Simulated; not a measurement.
# Run report: Ba$_{3}$Ti$_{3}$ClO$_{9}$, molecular dynamics (part 3 of 3)

Continued. System: Ba$_{3}$Ti$_{3}$ClO$_{9}$ (slab, 32 atoms in the cell). Method: DFT PBE-D3(BJ), scalar-relativistic, plane waves, PAW, PAW set soft_1, no spin polarisation; cutoff 420 eV, 2×1×1 k-mesh, Fermi–Dirac smearing of 0.02 eV. The structure derives from an entry of the Crystallography Open Database. The input holds or restrains some coordinates. It belongs to a series of runs on one base structure; here: dynamics from the start.

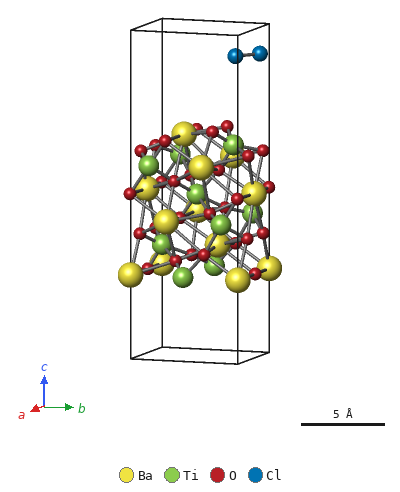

**Figure 1.** The geometry at step 95 of the log (ball-and-stick view of the cell of the calculation, with the vacuum cut short, seen slightly off an axis).

Trajectory as extended XYZ (Å, eV, eV/Å), 7 of the 191 frames kept, from step=0 to step=190:
```
32
Lattice="5.6540 0.0000 0.0000 0.0000 6.9538 0.0000 0.0000 0.0000 22.9641" Properties=species:S:1:pos:R:3:forces:R:3 step=0 time_fs=0.0 energy=-63110.08368 temperature=28.7
Ba    0.0000    0.0000    1.0000    0.0000   0.3222  -0.0054
Ti    2.8270    1.0755    2.6322    0.0000  -1.1329  -0.7343
O     4.2182    0.0990    3.4354    0.3696  -0.0911  -0.5563
O     2.8270    0.0990    1.0258    0.0000   0.1216   0.9136
O     1.4358    0.0990    3.4354   -0.3696  -0.0911  -0.5563
Ba    0.0000    2.3179    4.2644    0.0000  -0.2547   0.9982
Ti    0.0000    3.3934    1.0000    0.0000  -2.1010   5.0180
O     1.3912    2.4169    1.8032   -1.2182   1.4234  -2.0054
O     2.8270    2.4169    4.2901    0.0000  -0.0160  -1.0599
O     4.2629    2.4169    1.8032    1.2182   1.4234  -2.0054
Ba    2.8270    4.6359    2.6322    0.0000   0.2710   0.7905
Ti    5.6540    5.7114    4.2644    0.0000   0.8777   2.8966
O     1.3912    4.7348    5.0676   -0.2015   0.2563  -1.0130
O     5.6540    4.7348    2.6580    0.0000  -0.8986  -3.2671
O     4.2629    4.7348    5.0676    0.2015   0.2563  -1.0130
Ba    2.8270    0.0000    5.8965    0.0000  -0.0297   0.8692
Ti    5.6540    1.0755    7.5287    0.0000   0.3418   3.5729
O     1.3912    0.0990    8.3319    0.5151   0.3125  -0.2761
O     5.6540    0.0990    5.9223    0.0000  -0.6879  -1.8829
O     4.2629    0.0990    8.3319   -0.5151   0.3126  -0.2761
Ba    2.8270    2.3179    9.1609   -0.0012   0.7581   1.0691
Ti    2.8270    3.3934    5.8965    0.0000  -0.2877   2.0035
O     4.2182    2.4169    6.6997   -0.4664   0.2923  -0.7760
O     5.6540    2.4169    9.1867   -0.0003  -1.1612  -1.7843
O     1.4358    2.4169    6.6997    0.4663   0.2923  -0.7759
Ba    5.6540    4.6359    7.5287    0.0001  -0.1448   1.7367
Ti    2.8270    5.7114    9.1609   -0.0008  -2.0161   0.2185
O     4.2182    4.7348    9.9641   -1.8585   1.0278  -0.5517
O     2.8270    4.7348    7.5545    0.0000  -0.4027  -0.9557
O     1.4358    4.7348    9.9641    1.8582   1.0285  -0.5512
Cl    0.0279    6.3335   14.7019   -0.0539   0.0454  -0.0143
Cl    1.8080    5.4217   14.7519    0.0563  -0.0480  -0.0266
32
Lattice="5.6540 0.0000 0.0000 0.0000 6.9538 0.0000 0.0000 0.0000 22.9641" Properties=species:S:1:pos:R:3:forces:R:3 step=32 time_fs=32.0 energy=-63112.36302 temperature=681.3
Ba    0.0000    0.0000    1.0000    0.0000   1.3880  -0.0042
Ti    2.8270    0.9954    2.5999    0.0000   0.8730   0.0020
O     4.2982    0.0489    3.2517    0.2472  -0.4832   0.3193
O     2.8270    0.0990    1.0258    0.0000  -0.3160  -0.8837
O     1.3558    0.0489    3.2517   -0.2472  -0.4832   0.3193
Ba    0.0000    2.3091    4.2927    0.0000   0.1076  -0.1742
Ti    0.0000    3.3934    1.0000    0.0000  -8.4167  -1.0335
O     1.3912    2.4169    1.8032   -1.3439   1.2242  -2.2160
O     2.8270    2.4172    4.0873    0.0000  -0.5065   0.8988
O     4.2629    2.4169    1.8032    1.3439   1.2242  -2.2160
Ba    2.8270    4.6401    2.6597    0.0000  -0.3659   0.2690
Ti    5.6540    5.8282    4.4554    0.0000  -2.1104  -4.9726
O     1.4135    4.7194    4.8329    0.0899  -0.2463   0.4408
O     5.6540    4.6586    1.9327    0.0000   5.3623   3.9268
O     4.2405    4.7194    4.8329   -0.0900  -0.2463   0.4408
Ba    2.8270    0.0007    5.9188    0.0000   0.3453  -0.4662
Ti    5.6540    1.0936    7.7945   -0.0001  -3.5156  -4.8453
O     1.5187    0.1313    8.2366   -0.2384  -0.2730   0.2071
O     5.6540   -0.0165    5.6347    0.0000   3.1333   4.9905
O     4.1353    0.1313    8.2366    0.2382  -0.2733   0.2074
Ba    2.8270    2.3398    9.1951   -0.0013   0.3675   0.6944
Ti    2.8270    3.3925    5.9927    0.0000  -0.5523  -3.1283
O     4.2197    2.4060    6.5557    0.4510  -0.4313   0.5386
O     5.6540    2.2791    8.8337    0.0000   4.5363   4.8505
O     1.4343    2.4060    6.5558   -0.4510  -0.4312   0.5386
Ba    5.6540    4.6311    7.5834   -0.0002  -0.0948   0.8644
Ti    2.8269    5.6559    9.0792   -0.0006  -0.5031   0.0500
O     4.0724    4.8124    9.9698    0.6169  -0.1099  -0.6081
O     2.8270    4.6342    7.3400   -0.0002   0.9088   1.6439
O     1.5815    4.8126    9.9699   -0.6169  -0.1090  -0.6081
Cl    0.0257    6.3371   14.5330    0.0138   0.0024  -0.0126
Cl    1.8106    5.4178   14.5810   -0.0112  -0.0051  -0.0332
32
Lattice="5.6540 0.0000 0.0000 0.0000 6.9538 0.0000 0.0000 0.0000 22.9641" Properties=species:S:1:pos:R:3:forces:R:3 step=63 time_fs=63.0 energy=-63112.95056 temperature=848.4
Ba    0.0000    0.0000    1.0000    0.0000   2.0373  -0.7740
Ti    2.8270    0.9675    2.5526    0.0000   0.4840   0.8055
O     4.3375   -0.0866    3.2490   -1.0296   1.1528  -0.4986
O     2.8270    0.0990    1.0258    0.0000  -0.4244  -0.8619
O     1.3165   -0.0866    3.2490    1.0296   1.1528  -0.4986
Ba    0.0000    2.2983    4.3267    0.0000   0.1995   0.3940
Ti    0.0000    3.3934    1.0000    0.0000  -6.3725   0.6368
O     1.3912    2.4169    1.8032   -0.9769   0.9555  -1.6973
O     2.8270    2.2233    4.2044    0.0000  -0.1155  -0.9353
O     4.2629    2.4169    1.8032    0.9769   0.9555  -1.6973
Ba    2.8270    4.6306    2.6931    0.0000  -0.3047   0.0012
Ti    5.6540    5.9473    4.3898   -0.0001  -0.1839   2.7739
O     1.3207    4.7023    4.7388    0.6469  -0.3027   0.0879
O     5.6540    4.7930    1.8190    0.0000   1.8824   2.1713
O     4.3334    4.7023    4.7388   -0.6469  -0.3027   0.0880
Ba    2.8270    0.0196    5.9280   -0.0001  -0.3470   0.3827
Ti    5.6540    1.0857    7.8601   -0.0004   1.3700  -0.2752
O     1.4724    0.1181    8.2389    0.5144   0.0480   0.6979
O     5.6540    0.0600    6.0201   -0.0002  -1.3100  -3.0321
O     4.1816    0.1181    8.2391   -0.5147   0.0477   0.6980
Ba    2.8268    2.3906    9.2820   -0.0017  -0.0510   0.2973
Ti    2.8270    3.2792    5.8039   -0.0004   1.1168   1.2298
O     4.1819    2.3855    6.5352    0.6823  -0.1896   0.4375
O     5.6540    2.4606    9.0683    0.0002  -1.5775  -0.7756
O     1.4722    2.3855    6.5353   -0.6822  -0.1895   0.4370
Ba    5.6540    4.6106    7.7020   -0.0007  -0.0584  -0.2484
Ti    2.8268    5.5744    8.9961    0.0012   2.9230  -2.1994
O     4.1171    4.8606    9.8044    1.7653  -1.2072   1.5634
O     2.8269    4.6213    7.3631   -0.0004  -0.1788  -0.7174
O     1.5365    4.8613    9.8048   -1.7662  -1.2063   1.5635
Cl    0.0320    6.3397   14.3658   -0.0502   0.0391  -0.0206
Cl    1.8053    5.4140   14.4064    0.0538  -0.0428  -0.0340
32
Lattice="5.6540 0.0000 0.0000 0.0000 6.9538 0.0000 0.0000 0.0000 22.9641" Properties=species:S:1:pos:R:3:forces:R:3 step=95 time_fs=95.0 energy=-63112.05773 temperature=593.6
Ba    0.0000    0.0000    1.0000    0.0000   0.3139   0.0267
Ti    2.8270    1.0309    2.5613    0.0000  -0.3591  -0.0970
O     4.2501    0.0948    3.3597    0.7696  -0.6360   0.0380
O     2.8270    0.0990    1.0258    0.0000  -0.3667  -0.2608
O     1.4040    0.0948    3.3597   -0.7697  -0.6360   0.0381
Ba    0.0000    2.3070    4.3697   -0.0002  -0.0056   0.1670
Ti    0.0000    3.3934    1.0000    0.0000  -1.2064   6.3420
O     1.3912    2.4169    1.8032   -1.4265   1.2787  -2.2253
O     2.8270    2.1727    4.2528    0.0001   1.0932   0.1451
O     4.2629    2.4169    1.8032    1.4264   1.2787  -2.2253
Ba    2.8270    4.6099    2.7136    0.0000   0.2668  -0.4553
Ti    5.6540    5.8559    4.3471   -0.0002  -0.4655   2.0751
O     1.4602    4.5968    4.8072   -1.0047   0.6681   0.1233
O     5.6540    4.7698    2.4472   -0.0001  -1.2649  -3.0424
O     4.1938    4.5968    4.8073    1.0046   0.6680   0.1233
Ba    2.8270    0.0221    5.9472   -0.0005  -0.2736   0.4707
Ti    5.6538    1.1793    7.7738    0.0000   0.0795   3.5980
O     1.5098    0.1235    8.4424   -0.7012   0.3527  -1.0325
O     5.6539   -0.0371    5.9882    0.0000  -1.6449  -2.5177
O     4.1440    0.1234    8.4428    0.7015   0.3544  -1.0331
Ba    2.8266    2.4482    9.4035   -0.0031  -0.3687   0.6657
Ti    2.8270    3.2776    5.7610   -0.0005   0.3259   2.8207
O     4.2986    2.3322    6.6933   -1.3409   0.7213  -0.8270
O     5.6541    2.2436    9.3391    0.0002  -1.1012  -2.6634
O     1.3554    2.3321    6.6933    1.3404   0.7212  -0.8268
Ba    5.6540    4.5801    7.8128   -0.0012  -0.1226  -0.4445
Ti    2.8268    5.6459    8.8977    0.0025   0.3897   1.6648
O     4.1387    4.7592    9.8225   -0.9004   0.2549   0.0743
O     2.8266    4.6913    7.3172    0.0004  -0.5648  -0.7331
O     1.5144    4.7606    9.8228    0.8981   0.2532   0.0751
Cl    0.0341    6.3482   14.1877    0.0681  -0.0259  -0.0234
Cl    1.8054    5.4033   14.2164   -0.0629   0.0218  -0.0406
32
Lattice="5.6540 0.0000 0.0000 0.0000 6.9538 0.0000 0.0000 0.0000 22.9641" Properties=species:S:1:pos:R:3:forces:R:3 step=127 time_fs=127.0 energy=-63111.97906 temperature=571.5
Ba    0.0000    0.0000    1.0000    0.0000   1.2499   0.3262
Ti    2.8270    1.0424    2.6178   -0.0004  -0.8166  -0.4141
O     4.2977    0.0784    3.2898   -0.3477  -0.2083   0.1443
O     2.8270    0.0990    1.0258   -0.0002   0.0361  -0.1120
O     1.3563    0.0784    3.2899    0.3482  -0.2078   0.1440
Ba    0.0000    2.3133    4.4214   -0.0004  -0.9127  -0.6291
Ti    0.0000    3.3934    1.0000    0.0000  -6.9990   0.2265
O     1.3912    2.4169    1.8032   -1.3177   1.3145  -2.0441
O     2.8270    2.4848    4.1908   -0.0002  -0.7752   1.1205
O     4.2629    2.4169    1.8032    1.3176   1.3144  -2.0441
Ba    2.8270    4.6026    2.7231   -0.0002   0.1520  -0.0824
Ti    5.6540    5.6180    4.4374    0.0000   1.8171  -5.4520
O     1.3670    4.6631    4.8835    2.6128  -2.0527   0.7046
O     5.6540    4.6539    1.9909    0.0000   4.1330   3.1275
O     4.2870    4.6631    4.8836   -2.6130  -2.0530   0.7042
Ba    2.8270    0.0079    5.9754   -0.0005   0.4124  -1.7547
Ti    5.6537    1.1354    7.9053    0.0022   1.0314  -0.7740
O     1.4673    0.1280    8.2803    0.1456  -0.3843   0.3396
O     5.6538   -0.3171    5.6874   -0.0001   4.7566   5.7687
O     4.1862    0.1283    8.2810   -0.1464  -0.3853   0.3397
Ba    2.8261    2.4739    9.5572   -0.0045   0.2375   0.6261
Ti    2.8268    3.3809    6.0843    0.0010   0.4952  -3.7828
O     4.1823    2.4347    6.6901    1.6932  -1.0573   1.1167
O     5.6542    2.2302    9.2313   -0.0008  -0.0024   0.0710
O     1.4715    2.4347    6.6899   -1.6935  -1.0568   1.1169
Ba    5.6538    4.5508    7.8827    0.0001   0.2880   0.0227
Ti    2.8268    5.8106    8.9428   -0.0079  -3.2862   2.7874
O     3.9772    4.7081    9.9592    0.4482   1.2395  -1.2922
O     2.8266    4.7776    7.3512    0.0010   0.4801   1.0633
O     1.6752    4.7097    9.9591   -0.4441   1.2400  -1.2989
Cl    0.0426    6.3558   14.0032   -0.1904   0.0963  -0.0227
Cl    1.8004    5.3923   14.0150    0.1980  -0.0961  -0.0471
32
Lattice="5.6540 0.0000 0.0000 0.0000 6.9538 0.0000 0.0000 0.0000 22.9641" Properties=species:S:1:pos:R:3:forces:R:3 step=158 time_fs=158.0 energy=-63113.03920 temperature=874.3
Ba    0.0000    0.0000    1.0000    0.0000   1.1652  -0.1638
Ti    2.8270    0.9852    2.5978   -0.0005  -0.7412   1.0889
O     4.3139   -0.1555    3.3683   -1.2902   1.5639  -0.9064
O     2.8270    0.0990    1.0258    0.0000   0.0762   0.3850
O     1.3401   -0.1554    3.3683    1.2894   1.5632  -0.9057
Ba   -0.0001    2.2640    4.4623   -0.0001  -0.0523   0.5230
Ti    0.0000    3.3934    1.0000   -0.0002  -1.9432   4.5598
O     1.3912    2.4169    1.8032   -1.1594   0.8563  -1.7014
O     2.8269    2.2822    4.3853   -0.0001  -0.7411  -1.0998
O     4.2629    2.4169    1.8032    1.1594   0.8563  -1.7013
Ba    2.8270    4.6020    2.7263   -0.0004  -0.3382   0.8379
Ti    5.6539    5.7691    4.4506    0.0007   0.5876   2.7941
O     1.4016    4.5813    4.9732   -0.3354   0.4629  -0.4720
O     5.6540    4.8421    2.0878    0.0002  -2.3166  -1.0233
O     4.2523    4.5812    4.9732    0.3355   0.4630  -0.4723
Ba    2.8269    0.0202    5.9428   -0.0004  -0.0880   0.8439
Ti    5.6537    1.1652    7.9282   -0.0025  -0.6464  -1.2912
O     1.4586    0.0656    8.2913    0.5560   0.4007   0.7014
O     5.6537   -0.0101    5.9653    0.0001  -1.3232  -2.2697
O     4.1948    0.0659    8.2920   -0.5559   0.3971   0.7010
Ba    2.8253    2.4956    9.7296   -0.0062   0.0584  -0.7419
Ti    2.8269    3.4152    6.0955   -0.0002  -0.7572   0.6924
O     4.2540    2.4273    6.8859   -0.6236   0.0443  -0.7832
O     5.6541    2.2540    9.2449    0.0011   0.5864   1.8089
O     1.3994    2.4274    6.8859    0.6247   0.0444  -0.7830
Ba    5.6537    4.5436    7.9355   -0.0058   0.5556  -0.9770
Ti    2.8263    5.7339    9.2409    0.0037   0.8605  -2.6470
O     4.1998    4.9407    9.9310   -0.1525  -0.8576   1.2388
O     2.8271    4.6909    7.4987   -0.0008   0.1217   0.6142
O     1.4519    4.9419    9.9286    0.1483  -0.8576   1.2360
Cl    0.0458    6.3655   13.8177    0.0607  -0.0454  -0.0377
Cl    1.8028    5.3791   13.8071   -0.0459   0.0444  -0.0487
32
Lattice="5.6540 0.0000 0.0000 0.0000 6.9538 0.0000 0.0000 0.0000 22.9641" Properties=species:S:1:pos:R:3:forces:R:3 step=190 time_fs=190.0 energy=-63111.85284 temperature=535.3
Ba    0.0000    0.0000    1.0000   -0.0004   0.3733   0.3849
Ti    2.8269    0.9287    2.6718   -0.0006   2.1143  -2.1601
O     4.2164    0.0191    3.2600    3.0232  -1.9162   1.7658
O     2.8270    0.0990    1.0258   -0.0007  -0.5806  -0.7451
O     1.4375    0.0190    3.2602   -3.0218  -1.9153   1.7643
Ba   -0.0001    2.2192    4.5112   -0.0001   1.1274  -1.1743
Ti    0.0000    3.3934    1.0000   -0.0003  -1.8579   6.7738
O     1.3912    2.4169    1.8032   -1.6398   1.3071  -2.3291
O     2.8269    1.9445    4.3190    0.0000   2.6856   1.2817
O     4.2629    2.4169    1.8032    1.6398   1.3074  -2.3290
Ba    2.8270    4.5821    2.7702   -0.0004  -0.2516  -0.1706
Ti    5.6539    5.8802    4.6037   -0.0003  -0.6903  -0.4023
O     1.4117    4.6570    4.9344   -0.7469   0.9373   0.6871
O     5.6540    4.6517    2.4105   -0.0001  -0.5473  -2.6648
O     4.2420    4.6569    4.9341    0.7476   0.9384   0.6878
Ba    2.8268    0.0276    5.9565   -0.0004  -0.2856   1.6649
Ti    5.6533    1.2032    7.9992    0.0002  -1.1883   1.2347
O     1.5089    0.2310    8.5209   -0.0774  -0.6747  -0.4154
O     5.6537    0.2530    6.0519    0.0014  -3.5660  -2.3433
O     4.1449    0.2301    8.5213    0.0798  -0.6727  -0.4158
Ba    2.8240    2.5208    9.8760   -0.0073  -0.4976   0.0028
Ti    2.8268    3.3213    6.1321    0.0016  -0.2927   0.8510
O     4.2322    2.3660    6.7768   -0.5401   0.9878  -0.1346
O     5.6542    2.1709    9.4499   -0.0022   1.6185  -0.1849
O     1.4215    2.3666    6.7769    0.5379   0.9853  -0.1347
Ba    5.6532    4.5710    7.9563    0.0019   0.4820   0.9710
Ti    2.8260    5.6787    9.3044    0.0223   1.9091  -0.3368
O     4.1060    4.9450   10.2462    0.5310  -0.4946  -0.1571
O     2.8275    4.5868    7.7624    0.0037  -0.8417  -1.7172
O     1.5423    4.9458   10.2374   -0.5785  -0.5043  -0.1981
Cl    0.0637    6.3649   13.6157   -0.1406   0.0653  -0.0466
Cl    1.7948    5.3755   13.5795    0.1676  -0.0613  -0.0101
```

Results in brief:

- outcome: finished
- mean temperature over the second half: 719 K
- trajectory: 190 steps, 190 fs
- ensemble: nve
- time step: 1 fs
- electrons treated: 254
- potential energy (free energy of the electrons) (last step): −63111.8528 eV
- Fermi energy (last step): 2.940 eV
- largest force (length of the vector) (last step), held atoms and coordinates included: 7.024 eV/Å
- hardware: 2 threads of Arm Neoverse N1, 24 GiB of memory available, shared host
- wall time: 64 min (CPU time 2.1 h)
- peak memory: 2 GiB

Remarks:

The k-point mesh may be coarse for a cell of this size, so the results may not be converged. So short a trajectory is not equilibrated.
